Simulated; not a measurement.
# EuAs2Rh2 (I4/mmm): reference runs

Aim: a first look at EuAs2Rh2 with PBE, on the cell as given and on a disturbed one.

Program: an electronic-structure code. These are calculated values, not measurements. Logs are shortened: lines on timing, memory, paths and dates and some standing lists are left out, and cuts for length are marked.

## Step 1: The structure

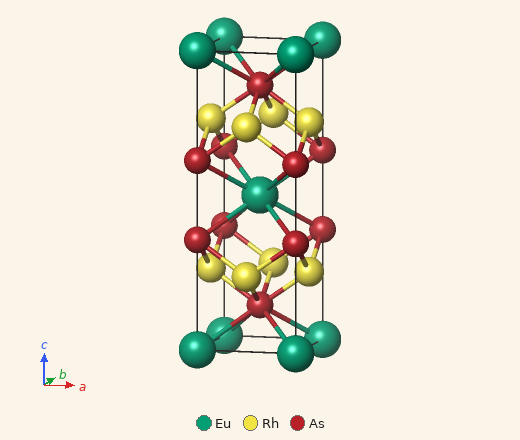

The structure, seen slightly off an axis (europium teal, rhodium yellow, arsenic red).

The cell is a database's computed one.

## Step 2: Single point, PBE, collinear spin, ferromagnetic start

Input file input.yaml:

```yaml
crystal:
  lattice:
    - [-2.00873726, 2.00873726, 5.9635381]
    - [2.00873726, -2.00873726, 5.9635381]
    - [2.00873726, 2.00873726, -5.9635381]
  atoms:
    - { symbol: Eu, position: [0.0, 0.0, 0.0], spin: 7.0 }
    - { symbol: Rh, position: [0.25, 0.75, 0.5], spin: 0.6 }
    - { symbol: Rh, position: [0.75, 0.25, 0.5], spin: 0.6 }
    - { symbol: As, position: [0.36744803, 0.36744803, 0.0] }
    - { symbol: As, position: [0.63255197, 0.63255197, 0.0] }
hamiltonian:
  xc: pbe
  pseudopotentials: { kind: paw }
magnetization:
  spin_polarized: true
kpoints:
  mp_grid: { grid: [9, 9, 9] }
scf:
  occupations: { method: fermi_dirac, width: 0.05 }
output:
  forces: true
  stress: true
  eigenvalues: true
  write_density: true
  write_potential: true
  elf: true
  volumetric_format: npy
```

Potentials or basis: built-in PAW.

Command:

```
dft run input.yaml --threads 2 --pin off --max-ram 5120MiB --backend cpu --events-out ev --progress --plain --runs-dir out
```

Standard output:

```text
Warning: RAYON_NUM_THREADS=2 ignored (pool sized by the plan → 2); use --threads N
Engine: dft, aarch64-unknown-linux-gnu
Pseudopotentials: kind: paw
Pseudopotential: Eu, paw, valence charge 17, recommended cutoff 420 eV (normal), Eu.paw
Pseudopotential: Rh, paw, valence charge 17, recommended cutoff 420 eV (normal), Rh.paw
Pseudopotential: As, paw, valence charge 15, recommended cutoff 420 eV (normal), As.paw
Functional definition: PBE
  parameter kappa = 0.804
  parameter beta = 0.06672455060314922
  exchange = pbe_x(kappa = kappa, mu = beta*pi^2/3)
  correlation = pbe_c(beta = beta)
Crystal: 5 atoms, lattice volume = 96.252 Å³
Basis set: ecut = 420 eV, 1871 PW (Γ), exchange–correlation on 90×90×90 points (8 copies of the dense FFT grid, shifted against one another)
Bands: 54, of which v1, the nominal top of the filled ones, is band 41 counted from 1 (40 counted from 0)
Symmetry: 16 space group operations
Space group: I4/mmm (ITA 139), of the structure as read, at distance tolerance 4.6e-5 Å
Magnetic group: BNS 139.531 (UNI 1191), of the structure as read, at distance tolerance 4.6e-5 Å
k-points: 75 of 729
Non-local potential: Eu, projectors of the file, l = 0: 3, l = 1: 2, l = 2: 2, l = 3: 3
Non-local potential: Rh, projectors of the file, l = 0: 3, l = 1: 2, l = 2: 2, l = 3: 1
Non-local potential: As, projectors of the file, l = 0: 2, l = 1: 2, l = 2: 3, l = 3: 1
PAW form: soft (Blöchl's): semilocal exchange-correlation on the pseudo side does not see the compensation charge
PAW one-centre angular grid: Eu, 590 points (default); XC on 64 Gauss nodes
PAW one-centre angular grid: Rh, 590 points (default); XC on 64 Gauss nodes
PAW one-centre angular grid: As, 590 points (default); XC on 64 Gauss nodes
Initial density: superposition of atomic densities (chi_scale 0.1, normalization cell)
Starting moments: Σ|m| = 8.2 μB on 3 of 5 sites
Initial wavefunctions: pseudopotential atomic-orbital guess
Functional: x = pbe(κ = 0.804, μ = 0.2195149727645171), c = pbe(β = 0.06672455060314922)
SCF iter   1: F=—  HF=-31289.078592 eV  |F-HF|=—  |Δ(HF+E_count)|=         —  Δρ=5.09e-2 (↑5.09e-2 ↓2.51e-2)  dr2=3.93e0  dr2_m=5.49e-1  M=7.006 μB ∫|m|=7.077 μB  β_m=0.30  ethr=3.10e-3  ⟨swp⟩=6.0  Hψ=27847  notcnv=0  defer=5
Mixer restart at iter 1: flushing history
preconditioner: auto → Kerker (q_TF=auto, 2.651 Å⁻¹)  [metal: Δε(μ)=0.005 eV  Ē_g=9.592 eV  σ=0.050 eV  W_gap=0.02  n_scr=32 (ndim 8)  ℏωp=24.8 eV  f_vac=0.000  D(μ)=5.74/eV (n_scr^D=54)]
spin=Collinear: Kerker preconditioning applied to the charge; magnetization (m = ρ↑ − ρ↓) channel mixes plain (no charge-response kernel on spin).
SCF iter   2: F=—  HF=-31288.318127 eV  |F-HF|=—  |Δ(HF+E_count)|=   7.60e-1  Δρ=3.10e-2 (↑3.10e-2 ↓1.64e-2)  dr2=1.10e0  dr2_m=2.55e-1  M=6.980 μB ∫|m|=7.054 μB  β_m=0.48  ethr=3.10e-3  ⟨swp⟩=2.4  Hψ=13138  notcnv=0  defer=504
SCF iter   3: F=—  HF=-31288.334655 eV  |F-HF|=—  |Δ(HF+E_count)|=   1.65e-2  Δρ=1.10e-2 (↑1.10e-2 ↓8.06e-3)  dr2=1.73e-1  dr2_m=4.14e-2  M=6.990 μB ∫|m|=7.065 μB  β_m=0.74  ethr=1.36e-3  ⟨swp⟩=2.2  Hψ=12518  notcnv=0  defer=510
SCF iter   4: F=—  HF=-31288.536151 eV  |F-HF|=—  |Δ(HF+E_count)|=   2.01e-1  Δρ=4.92e-3 (↑4.92e-3 ↓3.17e-3)  dr2=6.82e-2  dr2_m=5.90e-3  M=7.004 μB ∫|m|=7.083 μB  β_m=0.87  ethr=2.13e-4  ⟨swp⟩=3.1  Hψ=15286  notcnv=0  defer=465
SCF iter   5: F=—  HF=-31288.612190 eV  |F-HF|=—  |Δ(HF+E_count)|=   7.60e-2  Δρ=5.15e-3 (↑5.15e-3 ↓1.07e-3)  dr2=3.72e-2  dr2_m=4.58e-3  M=7.046 μB ∫|m|=7.128 μB  β_m=0.93  ethr=8.42e-5  ⟨swp⟩=2.2  Hψ=15159  notcnv=0  defer=469
SCF iter   6: F=—  HF=-31288.635831 eV  |F-HF|=—  |Δ(HF+E_count)|=   2.36e-2  Δρ=8.76e-4 (↑8.76e-4 ↓8.72e-4)  dr2=8.21e-3  dr2_m=3.54e-5  M=7.058 μB ∫|m|=7.141 μB  β_m=0.97  ethr=4.59e-5  ⟨swp⟩=3.1  Hψ=15644  notcnv=0  defer=469
SCF iter   7: F=—  HF=-31288.634961 eV  |F-HF|=—  |Δ(HF+E_count)|=   8.70e-4  Δρ=7.64e-4 (↑7.64e-4 ↓3.82e-4)  dr2=2.07e-3  dr2_m=8.65e-5  M=7.053 μB ∫|m|=7.136 μB  β_m=0.83  ethr=1.01e-5  ⟨swp⟩=2.0  Hψ=14647  notcnv=0  defer=469
SCF iter   8: F=—  HF=-31288.634047 eV  |F-HF|=—  |Δ(HF+E_count)|=   9.14e-4  Δρ=3.13e-4 (↑3.13e-4 ↓2.57e-4)  dr2=3.67e-4  dr2_m=2.37e-5  M=7.049 μB ∫|m|=7.131 μB  β_m=0.92  ethr=2.56e-6  ⟨swp⟩=2.0  Hψ=13266  notcnv=0  defer=469
SCF iter   9: F=—  HF=-31288.634140 eV  |F-HF|=—  |Δ(HF+E_count)|=   9.30e-5  Δρ=2.38e-4 (↑2.38e-4 ↓1.12e-4)  dr2=1.96e-4  dr2_m=7.49e-6  M=7.047 μB ∫|m|=7.130 μB  β_m=0.96  ethr=4.53e-7  ⟨swp⟩=2.0  Hψ=14036  notcnv=0  defer=469
SCF iter  10: F=—  HF=-31288.634180 eV  |F-HF|=—  |Δ(HF+E_count)|=   3.97e-5  Δρ=7.15e-5 (↑7.15e-5 ↓4.47e-5)  dr2=1.21e-5  dr2_m=7.18e-7  M=7.048 μB ∫|m|=7.130 μB  β_m=0.98  ethr=2.42e-7  ⟨swp⟩=2.0  Hψ=11669  notcnv=0  defer=469
SCF iter  11: F=—  HF=-31288.634724 eV  |F-HF|=—  |Δ(HF+E_count)|=   5.45e-4  Δρ=3.02e-5 (↑3.02e-5 ↓2.81e-5)  dr2=6.94e-6  dr2_m=8.59e-9  M=7.048 μB ∫|m|=7.130 μB  β_m=0.93  ethr=1.49e-8  ⟨swp⟩=2.0  Hψ=13806  notcnv=0  defer=469
SCF iter  12: F=—  HF=-31288.634724 eV  |F-HF|=—  |Δ(HF+E_count)|=   4.72e-7  Δρ=1.10e-5 (↑1.01e-5 ↓1.10e-5)  dr2=6.48e-7  dr2_m=1.08e-8  M=7.048 μB ∫|m|=7.130 μB  β_m=0.90  ethr=8.57e-9  ⟨swp⟩=2.0  Hψ=10255  notcnv=0  defer=469
SCF iter  13: F=—  HF=-31288.634724 eV  |F-HF|=—  |Δ(HF+E_count)|=   6.14e-8  Δρ=5.24e-6 (↑5.24e-6 ↓2.89e-6)  dr2=7.57e-8  dr2_m=3.64e-9  M=7.048 μB ∫|m|=7.130 μB  β_m=0.91  ethr=8.00e-10  ⟨swp⟩=2.0  Hψ=10781  notcnv=0  defer=469
SCF iter  14: F=-31288.634724 eV  HF=-31288.634724 eV  |F-HF|=5.05e-8  |Δ(HF+E_count)|=   1.41e-8  Δρ=5.77e-6 (↑5.77e-6 ↓1.22e-6)  dr2=4.95e-8  dr2_m=6.86e-9  M=7.048 μB ∫|m|=7.130 μB  ethr=9.34e-11  ⟨swp⟩=13.4  Hψ=59772  notcnv=0
SCF 1 converged in 14 iterations: F = -31288.634724 eV  dr2 = 4.95e-8
SCF converged after 14 iterations
Magnetization: 7.0481 μB (44.0241 up, 36.9759 down)
Absolute magnetization: 7.1288 μB (∫|ρ↑−ρ↓|, with the PAW one-centre terms)
Spin contamination: 0.0895 ħ² per cell (⟨S²⟩ above its minimum at these occupations)
Per-site moments (μB) at R_I (Å): [(6.782422798852699, 1.34106771122714), (0.03170985219667753, 1.010187026059831), (0.03170985219667756, 1.010187026059831), (-0.00951458965739984, 1.010187026059831), (-0.009514589657399751, 1.010187026059831)]
Free energy (F): -31288.634724 eV
Harris-Foulkes:  -31288.634724 eV  (|F-HF|=5.05e-8)
Internal energy: -31288.605053 eV  (E = F + TS)
E sigma→0 (E₀):  -31288.619888 eV
Entropy (-TS):   -0.029671 eV (-5.934 meV/atom)
Fermi energy:    15.671888 eV
--- Per-component energies (eV) ---
  E_band       = -664.884146
  E_kinetic    = 1714.350423
  E_local      = -9449.941722  (includes V_loc(G=0)·N_el)
  E_nonlocal   = -158.935515
  E_hartree    = 4228.381117
  E_xc         = -783.476089
  E_vxc        = -924.003911  (∫ρ·V_xc dr)
  E_paw        = -17233.759836  (= ΣΔE_a)
  E_vpaw       = -303.116186  (= ΣTr[D̂ρ^β])
  E_aug_tail   = 0.001785  (compensation charges beyond the density's cutoff)
  E_ewald      = -9605.225216
  E_smearing   = -0.029671  (= −TS)
  E_closure    = 0.000000  (closes the sum)
  Σ components = -31288.634724   (vs F -31288.634724, Δ=0.00e0)
--- Forces (eV/Å), atoms counted from 1 ---
  atom   1  Eu     0.00000000    -0.00000000     0.00000000
  atom   2  Rh    -0.00000000    -0.00000000    -0.00000000
  atom   3  Rh     0.00000000     0.00000000     0.00000000
  atom   4  As     0.00000000     0.00000000     0.41959451
  atom   5  As    -0.00000000    -0.00000000    -0.41959451
  max |Σ_I F_I| component: 1.11e-16 eV/Å
--- Stress (GPa, compression-positive) ---
        2.027290       0.000000       0.000000
        0.000000       2.027290      -0.000000
        0.000000      -0.000000       1.039518
  P = ⅓ Tr σ = 1.6980 GPa (16.980 kbar)
--- Band table (eV; the first three rows and the last of 150) ---
  k-point 0 ↑: bands = ["-63.2189", "-63.1804", "-31.2805", "-31.2805", "-31.0890", "-31.0712", "-31.0712", "-31.0401", "-25.8100", "-20.4672", "-20.4672", "-20.4625", "-20.4625", "-20.4610", "-20.4567", "-20.4525", "-20.4511", "-20.4495", "-20.4484", "-4.5741", "-4.5231", "-4.5231", "2.7259", "4.2540", "9.0184", "10.4286", "10.4286", "10.5453", "10.8750", "12.3232", "12.3232", "13.2316", "13.3680", "14.4477", "14.6365", "14.6365", "15.0877", "15.0877", "15.1946", "15.2217", "15.2326", "15.2737", "15.2737", "15.4145", "15.6116", "16.9921", "17.6008", "17.6008", "18.6277", "19.1839", "19.4782", "20.5439", "20.5439", "20.9686"]
  k-point 1 ↑: bands = ["-63.2167", "-63.1826", "-31.2838", "-31.2540", "-31.0993", "-31.0859", "-31.0688", "-31.0428", "-25.8081", "-20.4675", "-20.4672", "-20.4631", "-20.4628", "-20.4609", "-20.4563", "-20.4527", "-20.4510", "-20.4495", "-20.4484", "-4.5660", "-4.5525", "-4.5438", "2.8905", "4.2625", "9.2618", "10.1454", "10.5613", "10.6793", "11.0827", "11.9263", "12.3335", "13.2330", "13.3460", "14.2088", "14.2372", "14.3621", "15.0672", "15.1035", "15.2215", "15.2248", "15.2291", "15.2417", "15.2697", "15.3408", "15.7448", "16.3587", "17.6996", "18.0282", "18.6008", "19.4982", "19.4984", "20.3250", "20.4542", "22.0312"]
  k-point 2 ↑: bands = ["-63.2109", "-63.1882", "-31.2921", "-31.1863", "-31.1701", "-31.0783", "-31.0627", "-31.0496", "-25.8035", "-20.4683", "-20.4674", "-20.4646", "-20.4635", "-20.4606", "-20.4552", "-20.4529", "-20.4507", "-20.4493", "-20.4486", "-4.6161", "-4.5959", "-4.5465", "3.2781", "4.2979", "9.5720", "9.9872", "10.9177", "11.0259", "11.0926", "11.5487", "12.2477", "13.0173", "13.0520", "13.7356", "13.7520", "13.8008", "15.0420", "15.0813", "15.1526", "15.2300", "15.2475", "15.2588", "15.2605", "15.2730", "15.7185", "15.9114", "18.0050", "18.2149", "18.8689", "18.8820", "19.8296", "20.3525", "20.5129", "22.7328"]
  k-point 74 ↓: bands = ["-63.1897", "-63.1534", "-31.2416", "-31.2412", "-31.0678", "-31.0447", "-31.0442", "-31.0217", "-22.7512", "-20.4682", "-20.4678", "-20.4672", "-20.4669", "-20.4647", "-20.4585", "-20.4557", "-20.4540", "-20.4509", "-20.4503", "-2.3495", "-2.2607", "-2.2163", "3.4769", "3.5709", "9.3858", "10.3143", "10.4300", "10.6931", "11.0250", "12.0223", "12.1638", "13.1814", "14.1651", "14.3422", "14.7168", "15.1237", "15.2698", "15.8116", "17.2732", "17.6028", "17.9804", "19.1558", "19.4224", "19.4845", "19.5022", "19.7888", "19.7917", "19.9774", "20.0374", "20.0586", "20.1252", "20.5256", "20.9769", "21.6033"]
```

It took 45 s on 2 threads of Arm Neoverse V2, shared host; peak memory 0.85 GiB.

What came out:

```yaml
Free_energy: -31288.6347 eV
Pressure: 1.7 GPa
Largest_force: 0.420 eV/Å
Band_gap_on_the_k_mesh: none (metal or under the smearing width)
Net_moment: 7.05 μB per cell
Absolute_moment: 7.13 μB per cell
Site_moments: Eu +6.78; Rh +0.03; As -0.01 μB
```

Forces in eV/Å, atoms in the order of the input:
```
Eu   0.000  0.000  0.000
Rh   0.000  0.000  0.000
Rh   0.000  0.000  0.000
As   0.000  0.000  0.420
As   0.000  0.000 -0.420
```

Levels at points of the mesh, in eV from the Fermi level:
Spin up:
```csv
k point,band 41,band 42,band 43,band 44,band 45,band 46,band 47,band 48
"(0.00, 0.00, 0.00)",-0.44,-0.40,-0.40,-0.26,-0.06,1.32,1.93,1.93
```
Spin down:
```
           k point  band 34  band 35  band 36  band 37  band 38  band 39  band 40  band 41
(0.00, 0.00, 0.00)    -1.21    -0.92    -0.92     0.00     0.48     1.70     1.73     1.73
```

Axes a, b and c in the maps are those of the conventional cell.

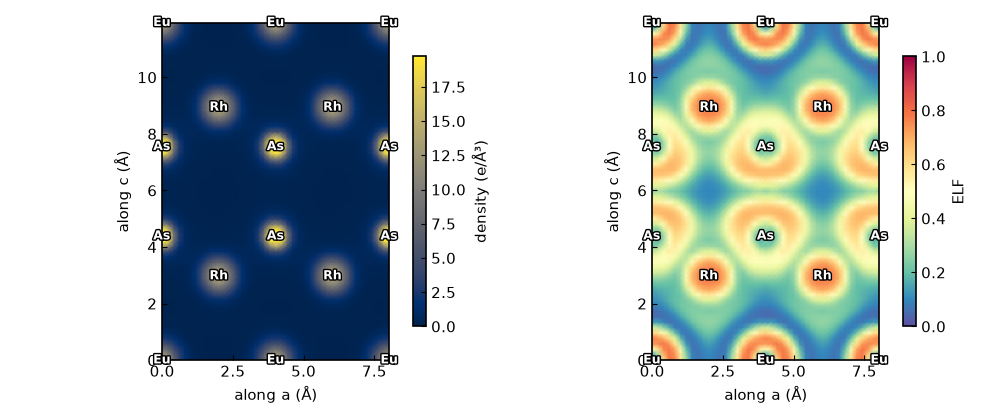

Density (left) and ELF (right) in the ac plane at y = 0.000 (fractional), which holds Eu and Rh and As. Only atoms in the plane are labelled; the density scale stops at 19.72 e/Å³. Both are smooth PAW fields of the valence electrons: close to the nuclei they are not physical.

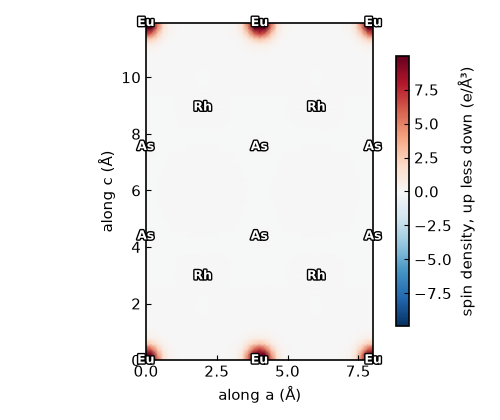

Spin density in the ac plane at y = 0.000 (fractional), which holds Eu and Rh and As.

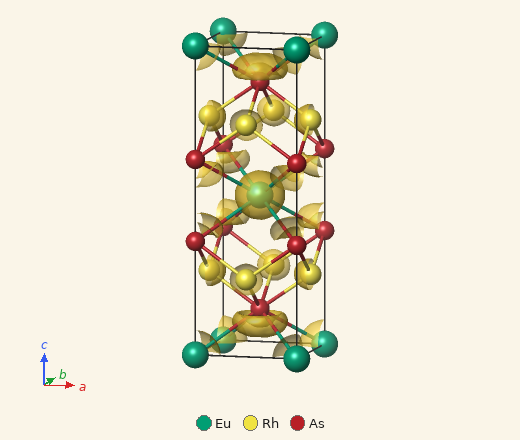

Surface of ELF = 0.63, just under the lower of the main maxima, in one cell; it is cut at the cell's faces.

ELF peaks at 0.69 in the shell around As, 0.9 Å from As.

Caveat: spin-orbit coupling is left out, which moves the levels of the heavy elements; without U or exact exchange the open f shell lies at the Fermi level, which spoils levels, moments and volumes. The state reached can hang on the start; a lower one may exist.

(Continued in part 2 of 2.)
